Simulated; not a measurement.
## Electronic structure of Sb$_{2}$Te$_{3}$ in real space

Input

```
crystal:
  lattice:
    - [2.103185657, 1.2142748052, 10.015451648]
    - [-2.103185657, 1.2142748052, 10.015451648]
    - [0.0, -2.4285496104, 10.015451648]
  atoms:
    - { symbol: Te, position: [0.0, 0.0, 0.0] }
    - { symbol: Te, position: [0.2128, 0.2128, 0.2128] }
    - { symbol: Te, position: [0.7872, 0.7872, 0.7872] }
    - { symbol: Sb, position: [0.6012, 0.6012, 0.6012] }
    - { symbol: Sb, position: [0.3988, 0.3988, 0.3988] }
hamiltonian:
  xc: pbe
  pseudopotentials: { kind: nc, accuracy: standard }
kpoints:
  mp_grid: { grid: [7, 7, 7] }
scf:
  occupations: { method: fermi_dirac, width: 0.05 }
output:
  forces: true
  stress: true
  eigenvalues: true
  write_density: true
  write_potential: true
  elf: true
  volumetric_format: npy
```

Command:

```sh
dft run input.yaml --threads 2 --pin off --max-ram 5120MiB --backend cpu --events-out ev --progress --plain --runs-dir out
```

Below, planes, directions and counts refer to the conventional cell (a = 4.21 Å, b = 4.21 Å, c = 30.05 Å, α = 90.00°, β = 90.00°, γ = 120.00°).

Space group R-3m; not relaxed (largest force 0.6 eV/Å); computed pressure about 5 GPa in this cell.

The calculation used an electronic-structure code, the program Kohn-Sham DFT of a periodic cell, PBE, PseudoDojo standard.

Core electrons are replaced by pseudopotentials, and the valence fields are smoothed inside the atomic spheres.

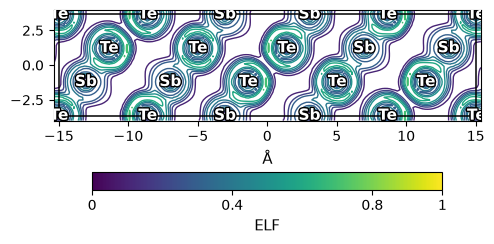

Figure 1. Electron localisation function on the (110) plane of the conventional cell.

> Interpret the plot.

- The plane passes through Te and Sb nuclei.
- Sb–Te (2.94 Å): the ELF peaks at about 0.65 in the valence shell of Te, 1.3 Å from its nucleus, and is about 0.60 at the midpoint.
- Sb–Te (3.13 Å): the ELF peaks at about 0.65 in the valence shell of Te, 1.3 Å from its nucleus, and is about 0.45 at the midpoint.

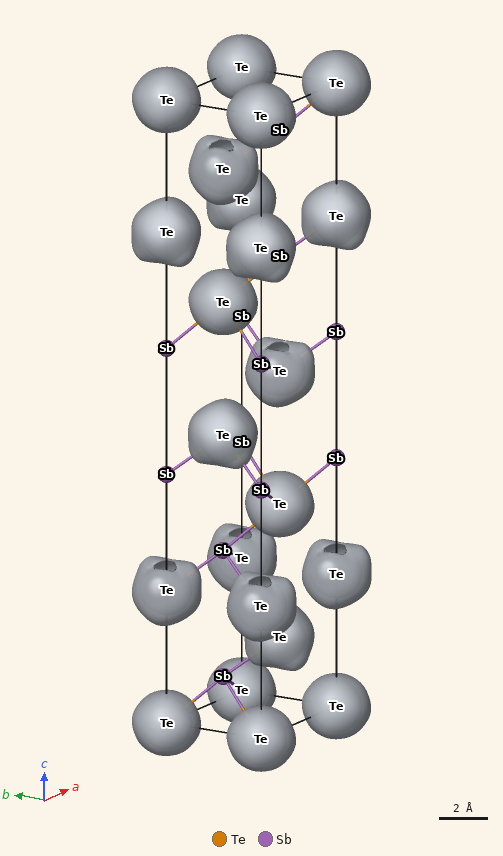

Figure 2. Isosurface of the electron localisation function at 0.55 (grey), seen at an oblique angle. Only the valence region is drawn (cores and ρ < 0.01 e/Å³ removed). Sticks mark near contacts.

> Where are the electrons localised?

The ELF exceeds this value in six regions on Te in which the atom's valence shell and bonds are merged and three regions wrapped around Te (the valence shell of each), counted in one cell of 15 atoms. Any copies at cell faces, edges or corners count once.

The PBE single point behind this (5 atoms in its input) took 45 s of wall time on 2 threads of Arm Neoverse V2, with a peak memory of 1.2 GiB. The host was shared with other jobs. The program was a development build.
